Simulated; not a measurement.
InGaN$_{2}$

Input

```
crystal:
  lattice:
    - [1.6774075297, 0.9684516888, 5.5217933609]
    - [-1.6774075297, 0.9684516888, 5.5217933609]
    - [0.0, -1.9369033776, 5.5217933609]
  atoms:
    - { symbol: Ga, position: [-0.0009883172, -0.0009883172, -0.0009883172] }
    - { symbol: In, position: [0.4994879013, 0.4994879013, 0.4994879013] }
    - { symbol: "N", position: [0.883120585, 0.883120585, 0.883120585] }
    - { symbol: "N", position: [0.3683798309, 0.3683798309, 0.3683798309] }
basis:
  ecutwfc: 500
kpoints:
  mp_grid: { grid: [12, 12, 12] }
hamiltonian:
  xc: r2scan
scf:
  occupations: { method: gaussian, width: 0.02 }
output:
  forces: true
  stress: true
  eigenvalues: true
  write_density: true
  write_potential: true
  elf: true
  volumetric_format: npy
relax:
  adjacent_minimum: "off"
  f_tol: 0.01
  max_steps: 60
  cell: { stress_tol: 0.1 }
```

Run with:

```sh
dft run input.yaml --threads 1 --pin off --max-ram 2560MiB --backend cpu --events-out ev --progress --plain --runs-dir out
```

Below, planes, directions and counts refer to the conventional cell (a = 3.35 Å, b = 3.35 Å, c = 16.57 Å, α = 90.00°, β = 90.00°, γ = 120.00°).

Space group R3m.

Method: DFT r2SCAN, scalar-relativistic, plane waves, PAW.

In a PAW calculation such maps are meaningful between the atoms, not at the nuclei.

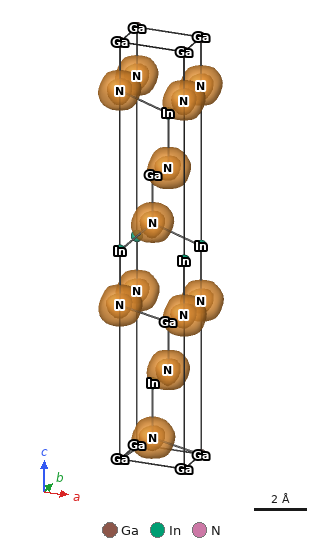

Figure 1. Isosurface of the electron localisation function at 0.75 (orange), seen slightly off an axis. Core shells and regions of very low density are left out. Sticks mark near contacts.

> What do the ELF domains correspond to?

The surface consists of six regions wrapped around N (the valence shell of each), counted in one cell of 12 atoms. Regions shared between cells count once. Profiles from the grid: Ga–N (1.92 Å): the ELF peaks at about 0.85 in the valence shell of N, 0.6 Å from its nucleus, and is about 0.50 at the midpoint. In–N (2.11 Å): the ELF peaks at about 0.85 in the valence shell of N, 0.7 Å from its nucleus, and is about 0.25 at the midpoint (no localised pair shows between them).

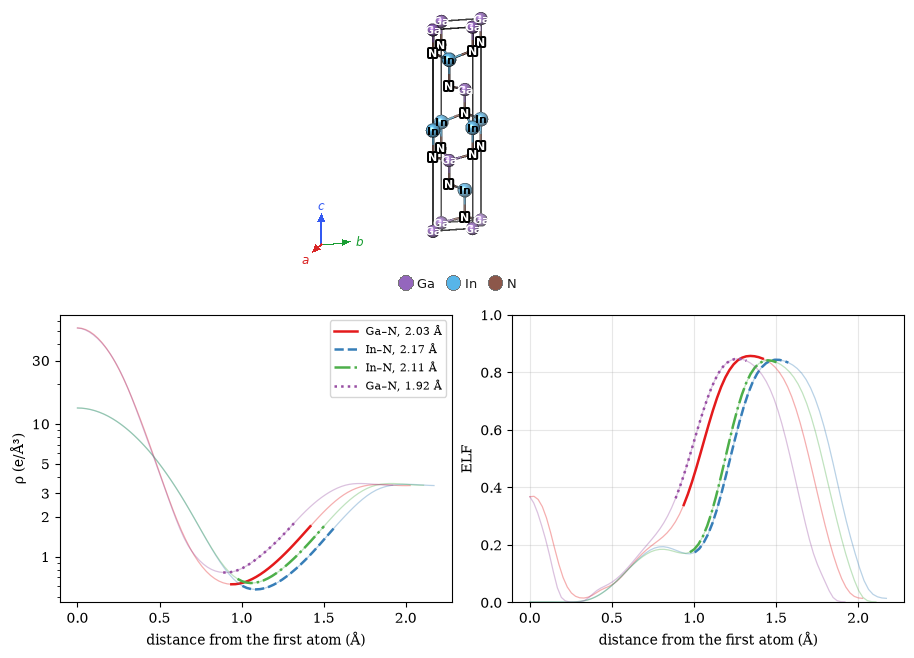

Figure 2. Valence pseudo-density and electron localisation function along straight lines between neighbouring atoms. Thin, pale parts lie inside the atomic spheres. The structure is drawn too.

> What can be read from the curves?

Ga–N (2.03 Å): ρ is about 0.64 e/Å³ halfway; the ELF peaks at about 0.85 in the valence shell of N, 0.7 Å from its nucleus, and is about 0.45 at the midpoint.
In–N (2.17 Å): the density is about 0.57 e/Å³ at the midpoint; the ELF peaks at about 0.85 in the valence shell of N, 0.7 Å from its nucleus, and is about 0.25 at the midpoint (no shared electron pair shows on this line).
In–N (2.11 Å): ρ is about 0.63 e/Å³ halfway; the ELF peaks at about 0.85 in the valence shell of N, 0.7 Å from its nucleus, and is about 0.25 at the midpoint; no localised pair shows between them.
Ga–N (1.92 Å): the density is about 0.78 e/Å³ at the midpoint; the ELF peaks at about 0.85 in the valence shell of N, 0.6 Å from its nucleus, and is about 0.50 at the midpoint.

> Metal or insulator at this level of theory?

It is gapped, with a Kohn–Sham gap of 0.53 eV at the computed k-points, an upper bound to the gap of this method.

Cost: the r2SCAN cell relaxation behind this (4 atoms in its input) took 3.1 min on one thread of Arm Neoverse V1, with a peak memory of 0.68 GiB. The host was shared, so the time is rough. The program was a development build.
